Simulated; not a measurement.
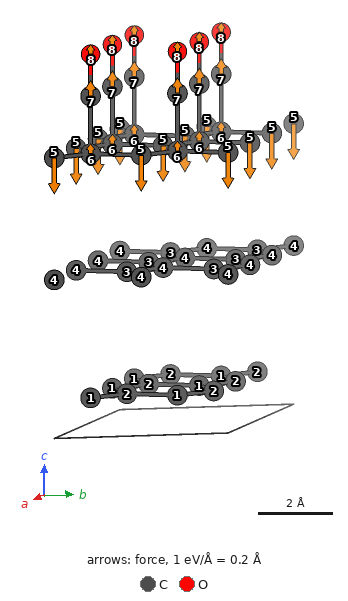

Starting geometry of a slab of composition C$_{7}$O (cut from the R-3m phase) with the computed forces as orange arrows. A ball-and-stick model of the 3 × 2 repeat of the cell, outlined in the plane, without the vacuum, seen slightly off an axis.

Case: CO put at a top C site. The slab is the (0 0 1) face of C with CO on it. 2 atoms are held fixed.

Computed with an electronic-structure code, DFT PBE+D3(BJ), scalar-relativistic, plane waves, PAW.

Input file:
```yaml
crystal:
  lattice:
    - [2.4650495083, 0.0, 0.0]
    - [-1.2325247541, 2.1347954958, 0.0]
    - [0.0, 0.0, 26.8487123425]
  atoms:
    - { symbol: C, position: [0.6666666667, 0.3333333333, 0.3165887396] }
    - { symbol: C, position: [0.3333333333, 0.6666666667, 0.3166487054] }
    - { symbol: C, position: [0.3333333333, 0.6666666667, 0.4413079859] }
    - { symbol: C, position: [0.0, 0.0, 0.4413679518] }
    - { symbol: C, position: [0.0, 0.0, 0.5660272323] }
    - { symbol: C, position: [0.6666666667, 0.3333333333, 0.5660871981] }
    - { symbol: C, position: [0.6666666667, 0.3333333333, 0.6249354579] }
    - { symbol: O, position: [0.6666666667, 0.3333333333, 0.6677680521] }
basis:
  ecutwfc: 420
kpoints:
  mp_grid: { grid: [12, 12, 1] }
hamiltonian:
  xc: pbe
  dispersion: d3bj
scf:
  occupations: { method: gaussian, width: 0.05 }
output:
  forces: true
  eigenvalues: true
  write_density: true
  write_potential: true
  elf: true
  volumetric_format: npy
relax:
  adjacent_minimum: "off"
  f_tol: 0.03
  max_steps: 70
  constraints: [{ sites: [0, 1] }]
efield:
  axis: 3
  dipole_correction: true
  ramp_width: 0.04
```

Launched with:
```bash
dft run input.yaml --threads 1 --pin off --max-ram 2560MiB --backend cpu --events-out ev --progress --plain --runs-dir out
```

Is this structure relaxed? If not, where do the atoms go?

It isn't relaxed: the largest force vector, on C5, is 5.04 eV/Å. The final displacements follow the starting forces only in part (cosine between the two patterns 0.43). The largest moves, 1.88 Å, are those of C7 and O8. C7 goes along the normal (+c). By element the largest moves are C 1.88 Å, O 1.87 Å. The lattice vectors keep their values. Near-neighbour distances that change, for instance: C6–C7 1.580 → 3.417 Å, C5–C7 2.128 → 3.702 Å, C7–O8 1.150 → 1.134 Å. Near contacts open: C6–C7 (1.58 → 3.42 Å). After 13 accepted moves (14 points after the start) the energy has fallen by 2.765 eV per cell of the calculation. The largest force component goes from 5 to 0.012 eV/Å. 1 step only repeated the SCF at the same geometry. Cost: 95 s on 1 thread of Intel(R) Xeon(R) Platinum 8488C (Sapphire Rapids), on a shared host, peak memory 0.41 GiB.

Limits of the set-up: the periodic images lie only 2.5 Å apart, so the values are limited by the cell's size.
